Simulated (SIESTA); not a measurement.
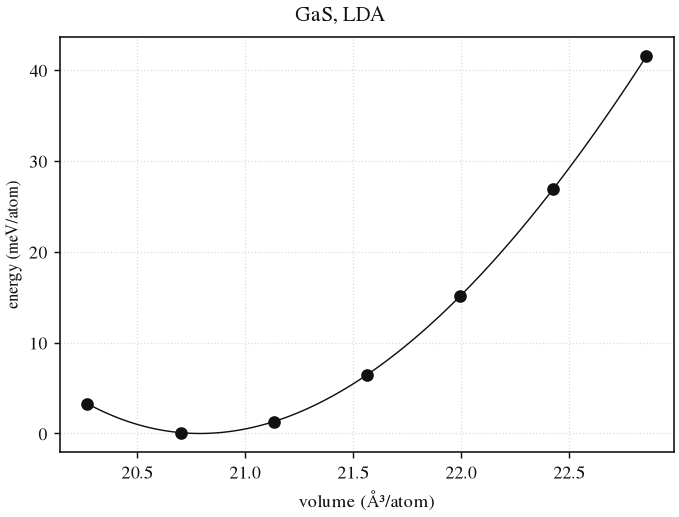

The picture above shows the energy against volume for GaS, space group P6_3/mmc (No. 194).

Structure:
```
Ga S
1.0
     3.58500    0.00000    0.00000
    -1.79250    3.10470    0.00000
     0.00000    0.00000   15.50000
Ga S
4 4
Direct
  0.66667 0.33333 0.83000
  0.33333 0.66667 0.33000
  0.66667 0.33333 0.67000
  0.33333 0.66667 0.17000
  0.66667 0.33333 0.40000
  0.33333 0.66667 0.90000
  0.66667 0.33333 0.10000
  0.33333 0.66667 0.60000
```

Method: DFT in numerical atomic orbitals with pseudopotentials, no spin polarisation; energies at scaled volumes of the given cell, shape and fractions fixed, counted from the fit's minimum, third-order Birch-Murnaghan fit (SIESTA 5.4.2). Level: LDA.

- k mesh: 7×7×2
- occupations: Fermi–Dirac
- smearing width: 0.05 eV
- potentials: PseudoDojo 0.4 standard, converted to PSML, two zetas on semicore shells
- program settings: basis DZP, mesh cutoff 800 Ry

This calculation gives: equilibrium volume 20.79 Å³/atom and bulk modulus 76.9 GPa.

Now S is replaced by Se on all its sites, which gives GaSe in the same structure. How do these quantities change?

The equilibrium volume rises from 20.79 to 23.86 Å³/atom (+15 %) and the bulk modulus falls from 76.9 to 64.8 GPa (−16 %).

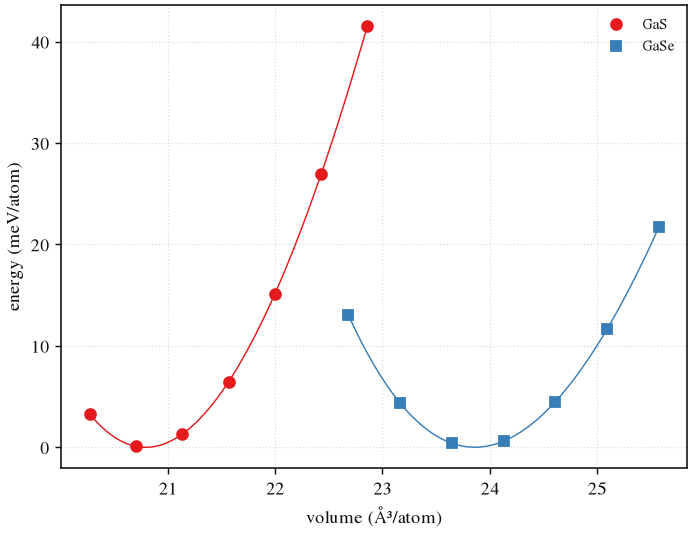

The two results together.

For both, limits of the calculation: mulliken charges of long orbitals; the atomic fractions, and in a volume scan the shape, are frozen while scaling, which makes layered, chain and framework solids too stiff.

V0 and the bulk modulus come from third-order Birch–Murnaghan fits.

Time and hardware: of two timed runs behind this (LDA equation of state; inputs of 8 atoms), the shorter took 29 min of wall time and the longer 36 min, on one thread of Arm Neoverse V1 or Intel Xeon Platinum 8375C (Ice Lake). The hosts were shared with other jobs, which can slow a run.
